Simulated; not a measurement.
The coordinates of a crystal:

```cif
data_structure
_symmetry_space_group_name_H-M 'P 1'
_symmetry_Int_Tables_number 1
_cell_length_a 3.0180
_cell_length_b 3.0180
_cell_length_c 3.0180
_cell_angle_alpha 90.000
_cell_angle_beta 90.000
_cell_angle_gamma 90.000
_cell_volume 27.49
loop_
_atom_site_label
_atom_site_type_symbol
_atom_site_fract_x
_atom_site_fract_y
_atom_site_fract_z
_atom_site_occupancy
Ti1 Ti 0.50000 0.50000 0.50000 1
Al1 Al 0.00000 0.00000 0.00000 1
```

### What would you see if this were drawn?

The structure is one of TiAl. The symmetry is that of Pm-3m (No. 221), on a primitive cubic lattice. This arrangement goes by the name caesium chloride (CsCl, B2) type. There are 2 atoms in the cell: 1 Ti, 1 Al. Ti bonds to eight Al in a cubic arrangement at 2.61 Å. The coordination shell of Al holds eight Ti in a cubic arrangement at 2.61 Å. Some metal-metal contacts may not be counted. The bonds build a three-dimensional framework.

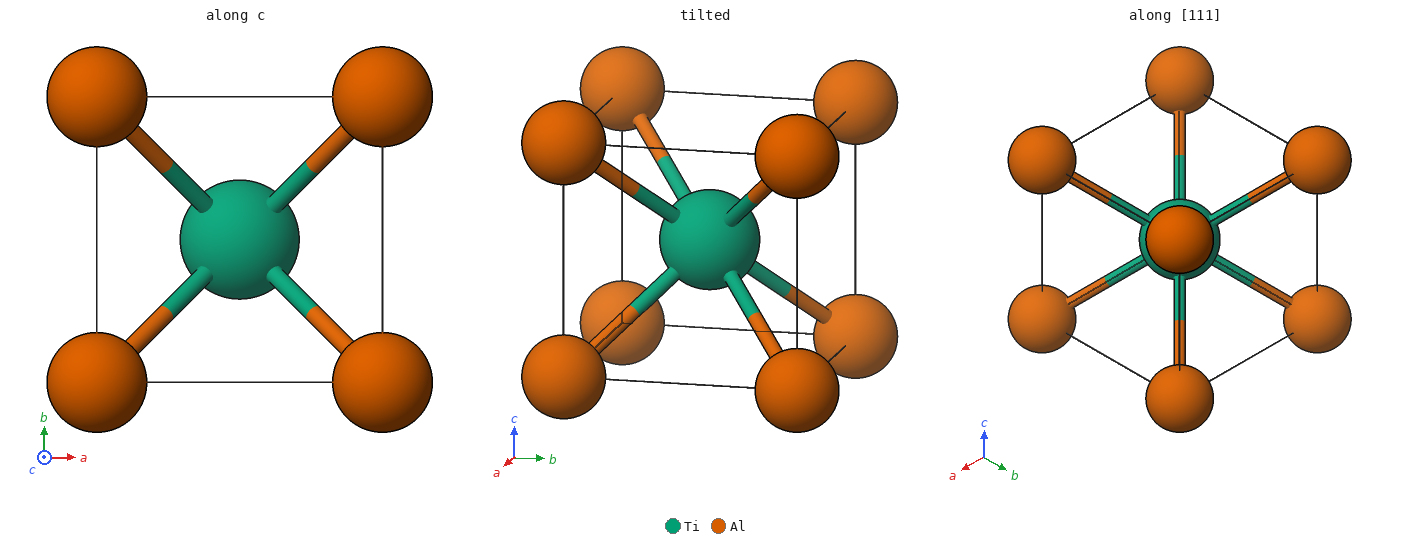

The crystal in a ball-and-stick representation, seen along the c axis, slightly off an axis and along [111]. The parallelepiped is the conventional unit cell.

The cell started as a structure based on an entry of the Crystallography Open Database. Earlier steps of the study may have refined or changed the cell and positions. It went into a calculation with the program.

At this level of theory the cell isn't at rest (compressed, at 21 GPa), so its distances can differ from those at equilibrium, the more so the softer the solid.

Time and hardware: a run of the PBEsol single point behind this (2 atoms in its input) took 0.47 s on 4 threads of Arm Neoverse V1, with a peak memory of 0.28 GiB. The command was `dft run input.yaml --threads 4 --pin off --max-ram 11264MiB --backend cpu --events-out ev --progress --plain --runs-dir out`. The host was shared with other jobs. The program was a development build.
